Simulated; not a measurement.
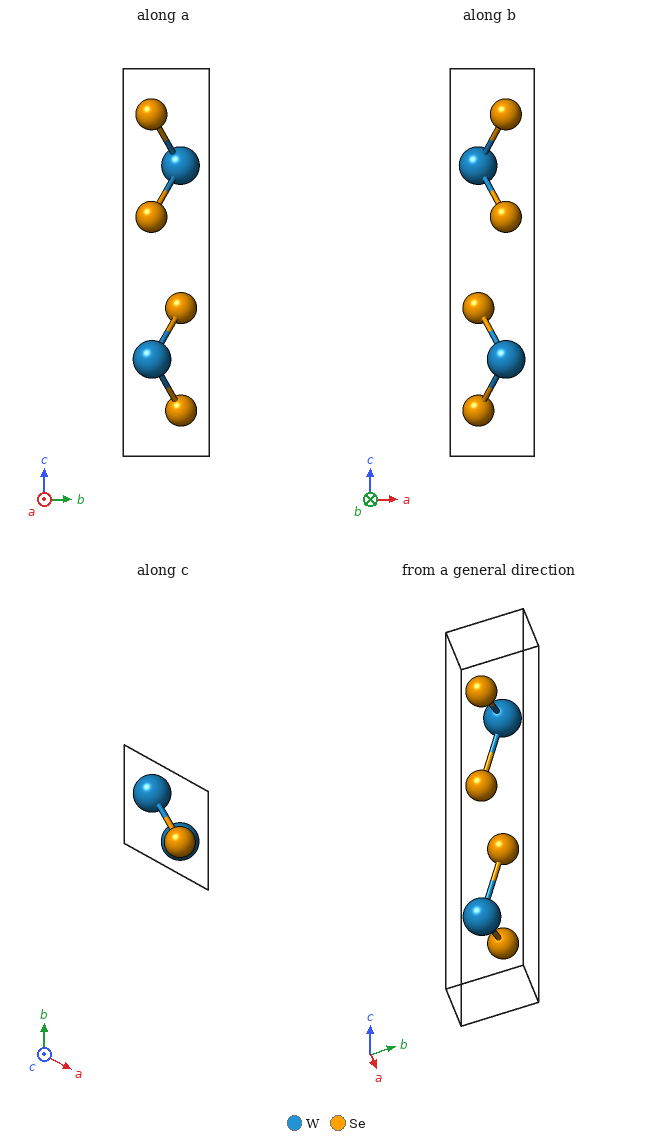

The image is a ball-and-stick drawing of a crystal, viewed along the a axis, along the b axis, along the c axis and from a general direction. The box is the unit cell; atoms on or close to its faces, edges and corners are drawn wherever they repeat.

Cell constants: a = 3.18 Å, b = 3.27 Å, c = 12.85 Å, α = 90.00°, β = 90.00°, γ = 119.07°.

Q: Determine the stoichiometry.

A: WSe2. The cell holds 2 W, 4 Se, counting shared atoms by their share.

Q: Does the bonding give isolated units, chains, sheets or a framework?

A: The contacts within bonding distance build WSe2 layers parallel to (001).

Q: If the small displacements are ignored, what structure is it?

A: Strictly the space group is Cmcm (No. 63, within 0.01 Å). It is a distorted form of a primitive hexagonal structure, space group P6_3/mmc (No. 194) within 0.25 Å: 2H molybdenite (MoS₂) type.

Starting structure: a structure listed in the Materials Project. Later steps of the study changed the cell or its atoms. The program was used for an electronic-structure calculation on it.

Cost: the run behind this (6 atoms in its input, 2 SCF iterations) took 66 s on one thread of Intel Xeon 6975P-C (Granite Rapids), with a peak memory of 0.89 GiB. The host was shared, so the time is rough. The program was a development build.
